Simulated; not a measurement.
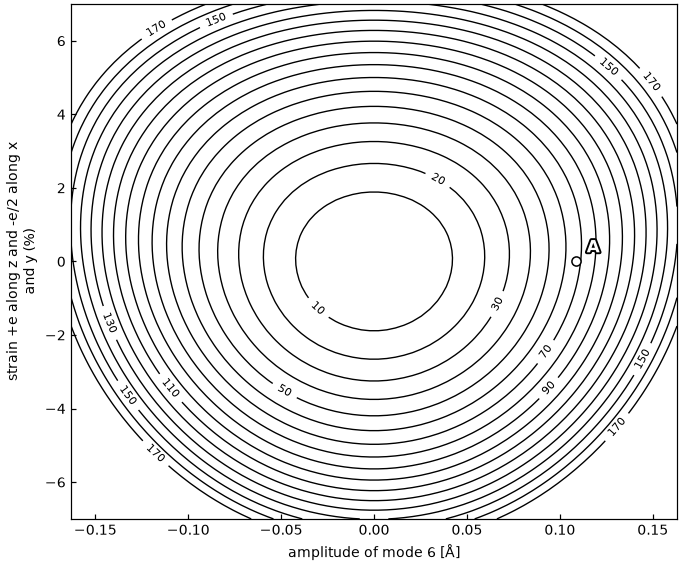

Ca2Si (Fm-3m, No. 225; 3 atoms in the cell). 
- The energy is mapped over a normal mode and a strain (zone-centre modes of the 3-atom cell of this scan) (x, y and z along the cube axes).
- First axis: amplitude of mode 6 (195 cm⁻¹), largest displacement in the unstrained cell. Second axis: strain +e along z and -e/2 along x and y.
- Nothing is relaxed (the pattern is fixed in fractional coordinates).
- Grid: 7 × 7 points; 28 points were computed and 21 follow by symmetry.
- Points are written as (first, second).
- Energies: meV per cell, counted from the lowest grid point.
- The band gap closes in part of the range.
- Method: DFT LDA, scalar-relativistic, plane waves, PAW. Settings: cutoff 420 eV, k-mesh 8×8×8, gaussian smearing 0.05 eV, no spin polarisation.

The picture shows contour lines labelled in meV (none above 170), the point A. Between grid points the surface is interpolated.

Question: Is A at rest? If not, where is it pushed?

Answer: A, at (0.109 Å, 0.00 %), is not a stationary point. The computed force is 1200 meV for each Å towards smaller values of the first coordinate and 2.5 meV for each 1 % towards larger values of the second coordinate.

Run time: the run behind this (3 atoms in its input) took 5.6 min on one thread of Arm Neoverse N1. Command: `dft run input.yaml --threads 1 --pin off --max-ram 2048MiB --backend cpu --events-out ev --progress --plain --runs-dir out`. The host was shared, and the program was a development build.
